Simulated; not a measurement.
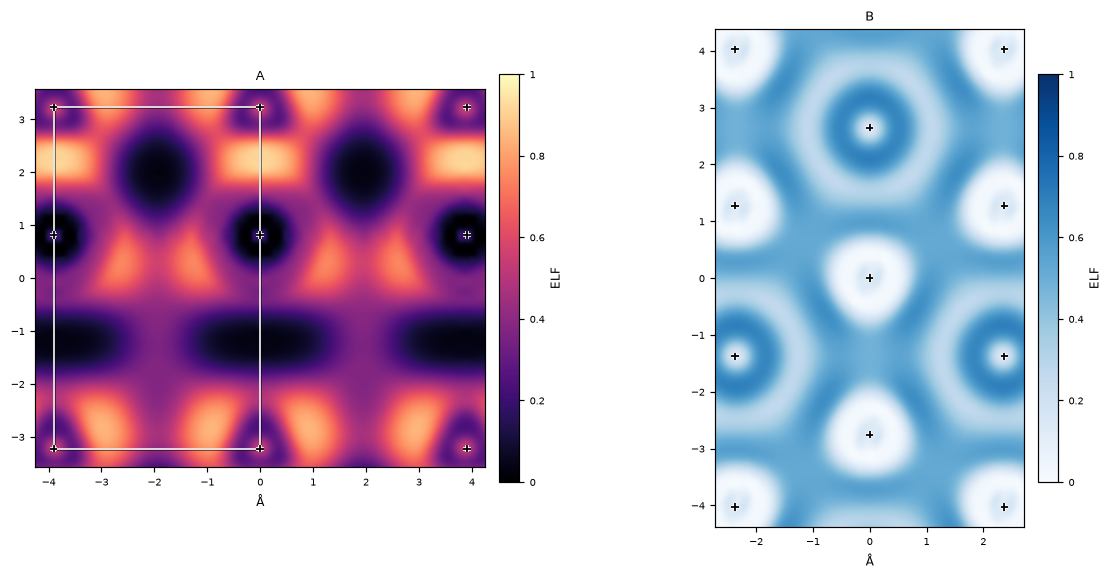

The ELF of 2 systems, each on a plane through atoms (crosses mark nuclei in the plane).

Computed with DFT LDA, scalar-relativistic, plane waves, PAW.

System 1: SiGe, the (100) plane of the conventional cell. Space group P6₃mc; a cell that goes back to a database of computed crystals (as listed there, or changed since), not necessarily the ambient phase; computed pressure about −2 GPa in this cell.

```yaml
crystal:
  lattice:
    - [3.90445, 0.00000, 0.00000]
    - [-1.95223, 3.38135, 0.00000]
    - [0.00000, 0.00000, 6.45078]
  atoms:
    - { symbol: Si, position: [0.66667, 0.33333, 0.87461] }
    - { symbol: Si, position: [0.33333, 0.66667, 0.37461] }
    - { symbol: Ge, position: [0.66667, 0.33333, 0.50039] }
    - { symbol: Ge, position: [0.33333, 0.66667, 0.00039] }
```

System 2: Al2Ru, the (001) plane of the conventional cell. Space group Fddd; a cell that goes back to a database of computed crystals (as listed there, or changed since), not necessarily the ambient phase; computed pressure about −8 GPa in this cell; computed without spin polarisation.

```cif
data_structure
_symmetry_space_group_name_H-M 'P 1'
_symmetry_Int_Tables_number 1
_cell_length_a 4.7381
_cell_length_b 8.0526
_cell_length_c 8.8354
_cell_angle_alpha 90.000
_cell_angle_beta 90.000
_cell_angle_gamma 90.000
_cell_volume 337.11
loop_
_atom_site_label
_atom_site_type_symbol
_atom_site_fract_x
_atom_site_fract_y
_atom_site_fract_z
_atom_site_occupancy
Al1 Al 0.25000 0.07901 0.25000 1
Al2 Al 0.75000 0.57901 0.25000 1
Al3 Al 0.75000 0.07901 0.75000 1
Al4 Al 0.25000 0.57901 0.75000 1
Al5 Al 0.25000 0.42099 0.25000 1
Al6 Al 0.75000 0.92099 0.25000 1
Al7 Al 0.75000 0.42099 0.75000 1
Al8 Al 0.25000 0.92099 0.75000 1
Al9 Al 0.00000 0.17099 0.00000 1
Al10 Al 0.50000 0.67099 0.00000 1
Al11 Al 0.50000 0.17099 0.50000 1
Al12 Al 0.00000 0.67099 0.50000 1
Al13 Al 0.50000 0.32901 0.00000 1
Al14 Al 0.00000 0.82901 0.00000 1
Al15 Al 0.00000 0.32901 0.50000 1
Al16 Al 0.50000 0.82901 0.50000 1
Ru1 Ru 0.75000 0.25000 0.25000 1
Ru2 Ru 0.25000 0.75000 0.25000 1
Ru3 Ru 0.25000 0.25000 0.75000 1
Ru4 Ru 0.75000 0.75000 0.75000 1
Ru5 Ru 0.50000 0.00000 0.00000 1
Ru6 Ru 0.00000 0.50000 0.00000 1
Ru7 Ru 0.00000 0.00000 0.50000 1
Ru8 Ru 0.50000 0.50000 0.50000 1
```

Q: Match each panel to its system.

A: Panel A is system 1, SiGe: the plane holds Si and Ge. Si–Ge (2.41 Å): the ELF peaks at about 0.90 between the atoms; a shared electron pair. Panel B is system 2, Al2Ru: the plane holds Al and Ru. Al–Ru (2.65 Å): the ELF is about 0.40 at the midpoint.

Run times: of two timed runs behind this (LDA single point; inputs of 4 to 6 atoms), the shorter took 21 s of wall time and the longer 3.4 min, on one thread of Intel Xeon at 2.7 GHz. Launch command: `dft run input.yaml --threads 1 --pin off --max-ram 2560MiB --backend cpu --events-out ev --progress --plain --runs-dir out`. The hosts were shared, so the times are rough. The program was a development build.
